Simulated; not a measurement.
**W9SO26 (cell with a defect): density, localisation and related maps**

```
W S O
1.0
     3.72173    6.44623   -3.82725
     3.72173   -6.44623   -3.82725
    -7.44347    0.00000   -3.82725
W S O
9 1 26
Direct
  0.64629 0.14299 0.15814
  0.32607 0.80483 0.81630
  0.99885 0.47539 0.47151
  0.52850 0.00726 0.51704
  0.19035 0.68704 0.17520
  0.85794 0.33449 0.86183
  0.84563 0.82729 0.32629
  0.50605 0.48770 0.00704
  0.17943 0.15390 0.66667
  0.82485 0.50848 0.66667
  0.55512 0.12849 0.34500
  0.20484 0.77821 0.98834
  0.11447 0.33287 0.54668
  0.77667 0.99702 0.20651
  0.45266 0.66292 0.87752
  0.13165 0.56209 0.33696
  0.77124 0.20168 0.99637
  0.45275 0.88058 0.66667
  0.66358 0.44275 0.89741
  0.33890 0.12590 0.55218
  0.00195 0.79687 0.20242
  0.67248 0.16557 0.67682
  0.33721 0.85160 0.33220
  0.00414 0.49625 0.02074
  0.66372 0.66962 0.16667
  0.32715 0.33408 0.83823
  0.99926 0.00619 0.49511
  0.83708 0.32919 0.31259
  0.48173 0.99612 0.00113
  0.16777 0.66085 0.65651
  0.67042 0.88068 0.45581
  0.33632 0.55667 0.12682
  0.00046 0.21886 0.78665
  0.53646 0.33138 0.13091
  0.20744 0.99444 0.78115
  0.89058 0.66975 0.43592
```

Hubbard U of 6.2 eV on W d only.

All numbers below come from an electronic-structure code, DFT PBE+U, scalar-relativistic, plane waves, PAW.

In a PAW calculation such maps are meaningful between the atoms, not at the nuclei.

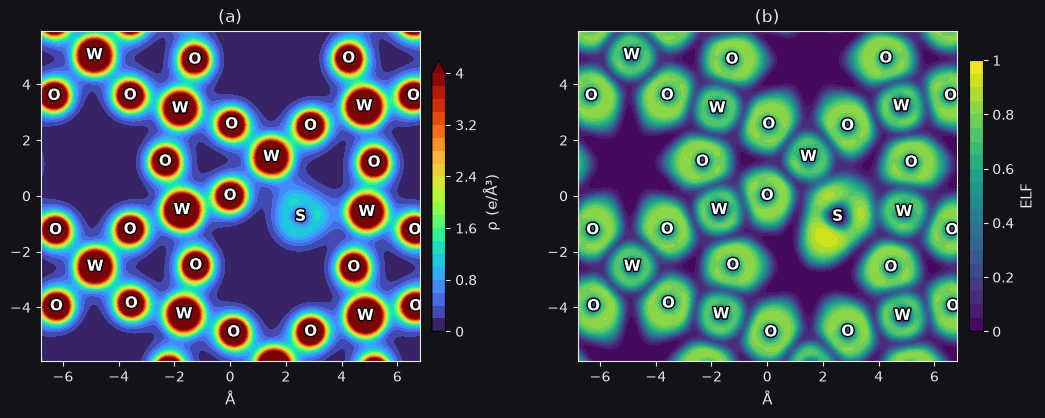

Figure 1. (a) valence pseudo-density; (b) electron localisation function on the (111) plane of the calculation cell.

Q: Read the bonding off the picture.

A: The section cuts through W, S and O sites.
W–O (1.80 Å): the density is about 1.5 e/Å³ at the midpoint; the ELF peaks at about 0.80 in the valence shell of O, 0.5 Å from its nucleus, and drops to about 0.30 between the two atoms.
W–S (2.39 Å): the density is about 0.69 e/Å³ at the midpoint; the ELF peaks at about 0.85 in the valence shell of S, 0.8 Å from its nucleus, and is about 0.60 at the midpoint.
W–O (1.81 Å): the density is about 1.4 e/Å³ at the midpoint; the ELF peaks at about 0.80 in the valence shell of O, 0.5 Å from its nucleus, and drops to about 0.30 between the two atoms.
W–O (1.87 Å): the density is about 1.2 e/Å³ at the midpoint; the ELF peaks at about 0.80 in the valence shell of O, 0.6 Å from its nucleus, and drops to about 0.25 between the two atoms.
W–O (1.94 Å): the density is about 1 e/Å³ at the midpoint; the ELF peaks at about 0.80 in the valence shell of O, 0.6 Å from its nucleus, and drops to about 0.25 between the two atoms.
The density dies away to nearly zero in the voids.
The features right at W lie inside the PAW spheres, where the map follows smoothed inner orbitals and isn't to be read closely.

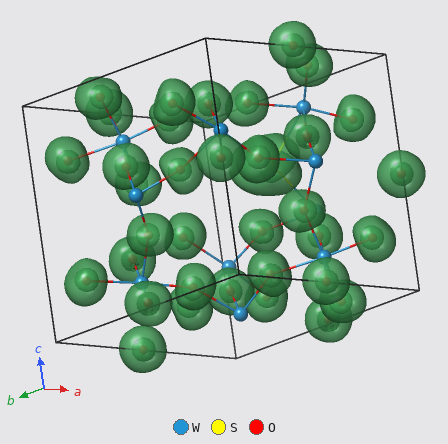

Figure 2. Isosurface of the ELF at 0.75 (green), seen at an oblique angle. Only the valence region is drawn (cores and ρ < 0.01 e/Å³ removed). Sticks mark near contacts.

Q: Where are the electrons localised?

A: The ELF exceeds this value in 26 regions wrapped around O (the valence shell of each) and one region wrapped around S (its valence shell), counted in one cell of 36 atoms. Any copies at cell faces, edges or corners count once.


W–O (1.77 Å): the ELF peaks at about 0.75 in the valence shell of O, 0.5 Å from its nucleus, and drops to about 0.30 between the two atoms.

Q: Does the calculation give a band gap?

A: It is gapped, with a Kohn–Sham gap of 1.3 eV at the computed k-points, an upper bound to the gap of this method.

Timing: a run of the PBE+U relaxation behind this (36 atoms in its input) needed 4.6 min on 4 threads of Arm Neoverse V1, with a peak memory of 1.7 GiB. Launch command: `dft run input.yaml --threads 4 --pin off --max-ram 10240MiB --backend cpu --events-out ev --progress --plain --runs-dir out`. The host was shared with other jobs. The program was a development build.
